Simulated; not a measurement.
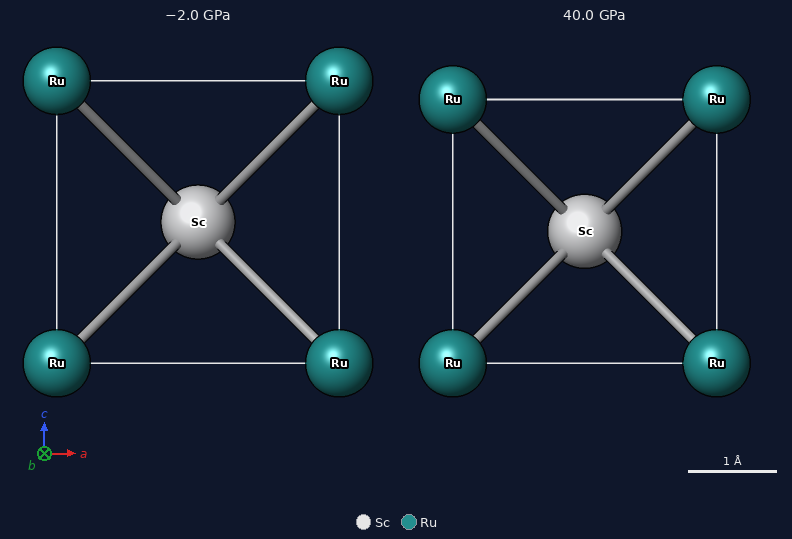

Crystalline ScRu (set up in Pm-3m), relaxed (cell and atoms) at several target pressures. The picture shows the first and the last member. Style: ball-and-stick. Shown: the cell of the calculation, along the b axis.

Computed with an electronic-structure code: DFT PBE, scalar-relativistic, plane waves, PAW. (plane-wave cutoff 420 eV; k-point mesh 14 × 14 × 14; occupations gaussian; smearing width 0.1 eV; no spin polarisation; cell and atoms relaxed; force threshold 0.008 eV/Å)

| pressure (GPa) | volume (Å³/atom) | a (Å) |
| --- | --- | --- |
| −2.0 | 16.790 | 3.226 |
| 0.0 | 16.551 | 3.211 |
| 2.0 | ? | ? |
| 5.0 | 16.011 | 3.176 |
| 10.0 | 15.552 | 3.145 |
| 20.0 | 14.797 | 3.093 |
| 40.0 | 13.682 | 3.013 |

Question: One row is withheld. What does the calculation give there?

Answer: Murnaghan's form V = V₀(1 + B′P/B₀)^(−1/B′), with V₀ = 16.551 Å³ from the row at zero pressure, fits the other rows with B₀ = 142 GPa and B′ = 3.86 (largest miss 0.007 Å³). At 2.0 GPa it gives 16.551 × (1 + 3.86 × 2.0/142)^(−1/3.86) = 16.326 Å³ per atom. The calculation gives 16.323 Å³/atom (a = 3.196 Å). The estimate is 0.003 Å³/atom too high. From the first member to the last: Sc–Sc 3.226 → 3.013 Å, Ru–Sc 2.794 → 2.610 Å.

The whole series:

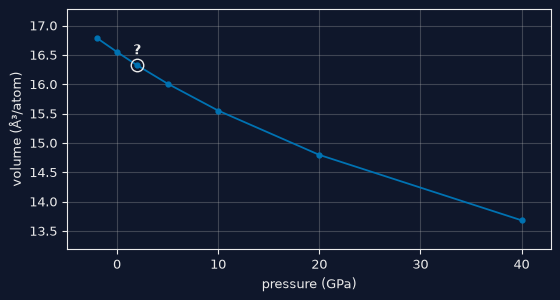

Timing: 7 of the runs behind this (inputs of 2 atoms) took 17 to 41 s of wall time each (median 40 s), on one thread (processor not recorded). For example: PBE cell relaxation, 17 s. The program was a development build.
